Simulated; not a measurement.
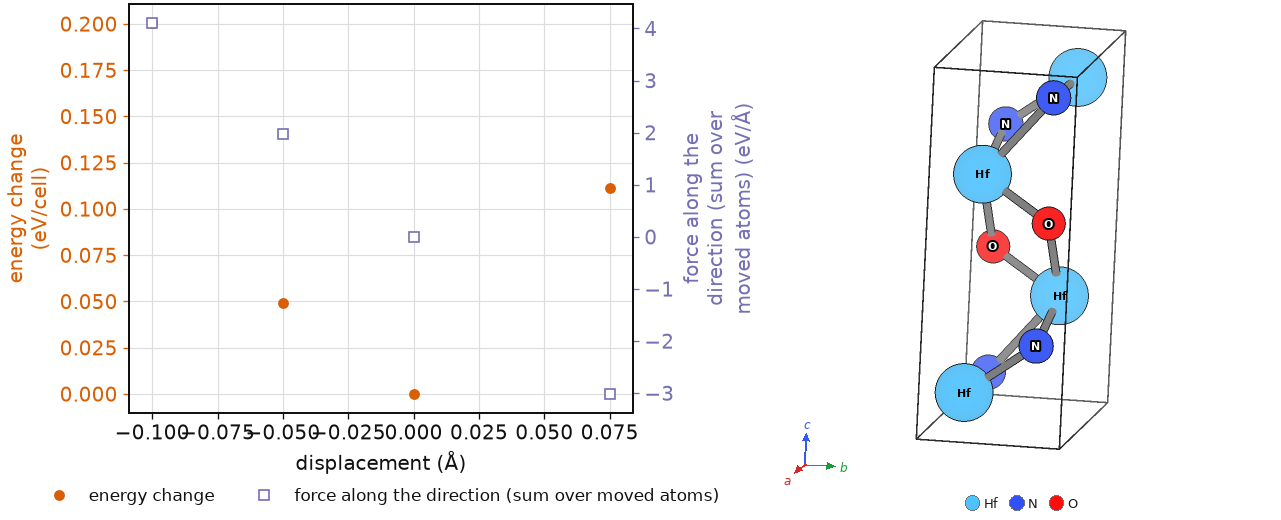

The figure shows the energy change and force along the direction (sum over moved atoms) against displacement for Hf₂N₂O, space group P2_1/m (No. 11). The cell is drawn beside the plot.

Structure:
```
CELL_PARAMETERS angstrom
4.25843 0.00000 -0.01617
0.00000 3.40227 0.00000
-1.55598 0.00000 8.43514
ATOMIC_POSITIONS crystal
Hf 0.20986 0.75000 0.89403
Hf 0.37901 0.75000 0.32802
Hf 0.62099 0.25000 0.67198
Hf 0.79014 0.25000 0.10597
N 0.16659 0.25000 0.75035
N 0.28565 0.25000 0.09760
N 0.71435 0.75000 0.90240
N 0.83341 0.75000 0.24965
O 0.68831 0.75000 0.56100
O 0.31169 0.25000 0.43900
```

How it was computed, with an electronic-structure code: all atoms of one element of a crystal moved along a line, all else fixed, by plane-wave density functional theory with PAW datasets, free energies less that of the undisturbed cell; scalar-relativistic. Level: PBEsol, no spin polarisation.

- wave cutoff: 420 eV
- k mesh: 8×8×4
- occupations: Gaussian
- smearing width: 0.05 eV
- k shift: (0, 0, 0) (mesh steps)
- start: relaxed
- moved element: Hf
- direction: (0.00248, −0.704, 0.7101) (Cartesian unit vector)

**Does the undistorted structure sit at the bottom of the curve?**

Yes: the energy rises on both sides of the starting structure, which is therefore a minimum along this path.

**Read off the course of the force along the direction (sum over moved atoms).**

It falls from 4.10 eV/Å at displacement −0.100 Å to −3.02 eV/Å at 0.075 Å, and changes sign near 0.000 Å.

Timing: 4 of the runs behind this (PBEsol single point; inputs of 10 atoms) needed 30 to 71 s of wall time each, on 2 threads of Intel Xeon Platinum 8488C (Sapphire Rapids). Launch command: `dft run input.yaml --threads 2 --pin off --max-ram 5120MiB --backend cpu --events-out ev --progress --plain --runs-dir out`. The hosts were shared, so the times are rough. The program was a development build.
